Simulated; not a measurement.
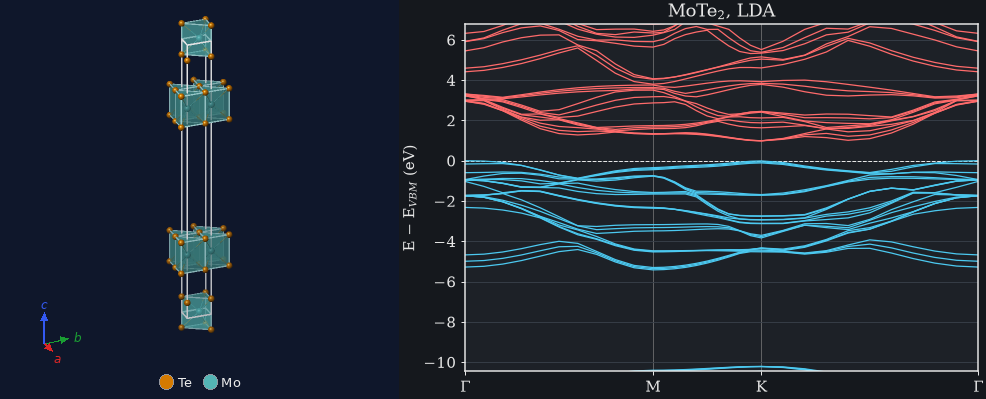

Describe the figure.

Band structure of a slab of MoTe2, 9 atoms in the cell, beside the structure. LDA, built-in PAW, no spin polarisation, no spin-orbit coupling, 9×9×1 k mesh, 420 eV cutoff. Energies are counted from the top of the valence band.

The bands leave a gap. The gap along this path is 0.99 eV, from the valence-band top at Γ to the conduction-band bottom at K; the smallest direct gap, at K, is only slightly larger at 1.00 eV. At K the top valence band lies only 0.01 eV lower. The top valence level at Γ is a single band, not degenerate (spin aside). The next level lies only 0.17 eV lower. The top valence band spans 0.9 eV and the lowest conduction band 2.0 eV. The direct gaps are 1.00 eV at K, 2.95 eV at Γ and 1.66 eV at M.

Spin-orbit coupling is left out, which matters for Te and Mo. The PAW data sets were made with another functional. The spacing between the layers, which shifts such gaps, was taken as given. LDA, GGA and most meta-GGA functionals understate gaps.

Timing: the LDA band structure behind this (9 atoms in its input) took 21 s (wall time) on 4 threads of AMD EPYC 9R45 (Zen 5), with a peak memory of 2.1 GiB. The host was shared with other jobs. The program was a development build.
